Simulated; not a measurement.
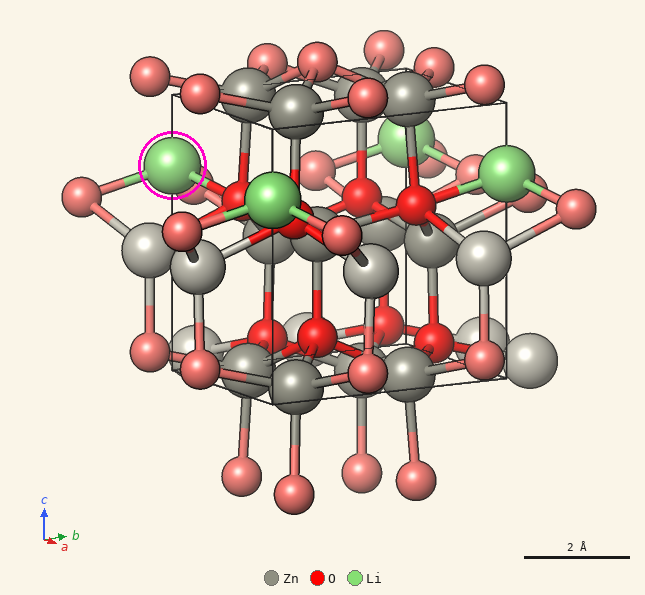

Ball-and-stick representation of a periodic structure, projected slightly off an axis. Thin lines show the conventional unit cell, with boundary atoms drawn in all their periodic places. Atoms of adjacent cells appear where they bond to atoms in the box, in fainter colours.

A stick is drawn for Li–O up to 2.52 Å, O–Zn up to 2.44 Å (cut-off distances).

The composition is LiZn8O8.

How many neighbours does Zn have, and of what kind?

Answer. Each Zn has four O in a distorted tetrahedral arrangement at about 2.0 to 2.1 Å.

What element is marked by the ring, and how is it coordinated?

Answer. It is the only lithium atom in the cell, bonded to three O in a trigonal pyramidal arrangement at about 1.9 Å.

Is the bonded network molecular, chain-like, layered or three-dimensional?

Answer. The bonds build a three-dimensional framework.

State the coordination numbers.

Answer. As the bonds are drawn, the neighbour counts come to O 4 to 5 (mean 4.4).

Origin of the cell: a structure listed in the Materials Project, repeated into a supercell with a point defect put in. The atoms were relaxed in a fixed cell with the program, DFT PBE, scalar-relativistic, plane waves, PAW.

The PBE relaxation behind this (17 atoms in its input) needed 9.1 s of wall time on 4 threads of Arm Neoverse V1, with a peak memory of 0.44 GiB. Command: `dft run input.yaml --threads 4 --pin off --max-ram 8192MiB --backend cpu --events-out ev --progress --plain --runs-dir out`. The host was shared, so the time is rough. The program was a development build.
